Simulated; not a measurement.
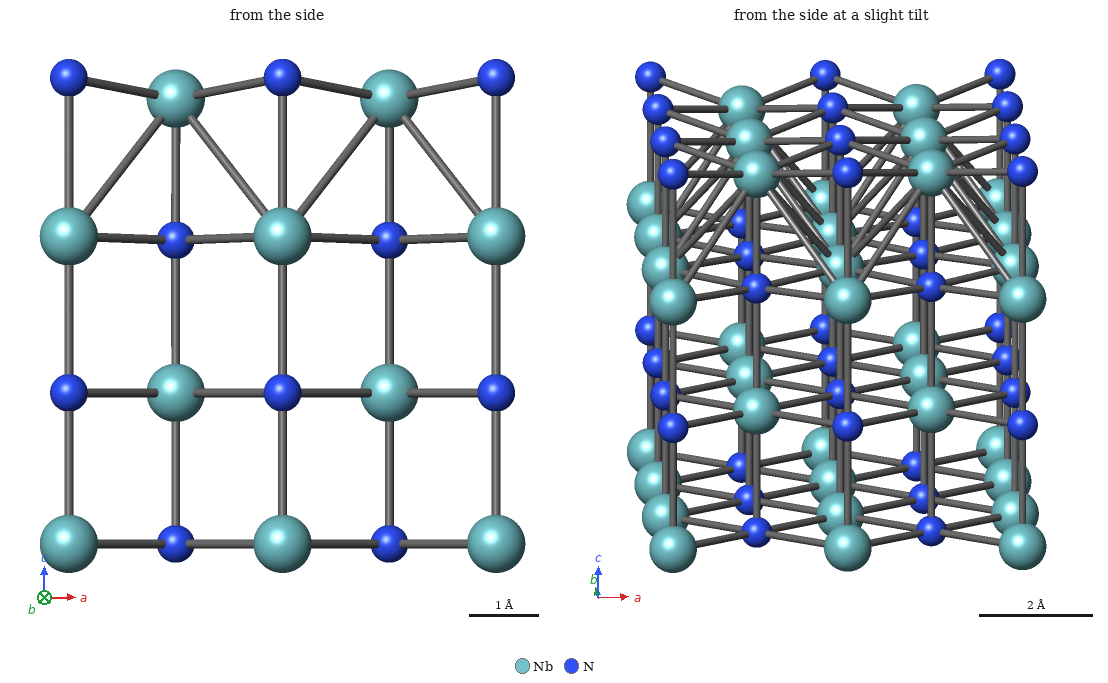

A ball-and-stick picture of a periodic slab, seen from the side and from the side at a slight tilt. The surface normal points up in side views; the vacuum is left out. 1×3 cells are drawn in the plane, with atoms at the edges repeated.

The cell holds 8 Nb, 8 N. The slab was cut from bulk NbN (Fm-3m).

### Estimate the thickness.

About 7 Å from the lowest to the highest atom.

### State the number of planes and their content from above.

Four planes: NbN / NbN / NbN / NbN.

### Which crystal face is exposed?

(1 0 0).

Run with DFT PBEsol, scalar-relativistic, plane waves, PAW and these settings: plane waves up to 420 eV, a 6×11×1 k-point grid, Gaussian smearing of 0.1 eV, no spin polarisation.

### Work functions?

3.35 eV at the top and 3.55 eV at the bottom.

The model was built from a structure based on an entry of the Crystallography Open Database, from which, or from its relaxed cell, a slab was cut. The cell was then strained or its atoms displaced on purpose. The atoms were relaxed in a fixed cell with DFT PBEsol, scalar-relativistic, plane waves, PAW, but for eight held in place.

Some atoms or directions were held in place while the rest relaxed, and force components of up to 2.5 eV/Å remain.

Time and hardware: the PBEsol relaxation behind this (16 atoms in its input) needed 2.1 min on 4 threads of Intel Xeon 6975P-C (Granite Rapids), with a peak memory of 1.7 GiB. The command was `dft run input.yaml --threads 4 --pin off --max-ram 10240MiB --backend cpu --events-out ev --progress --plain --runs-dir out`. The host was shared, so the time is rough. The program was a development build.
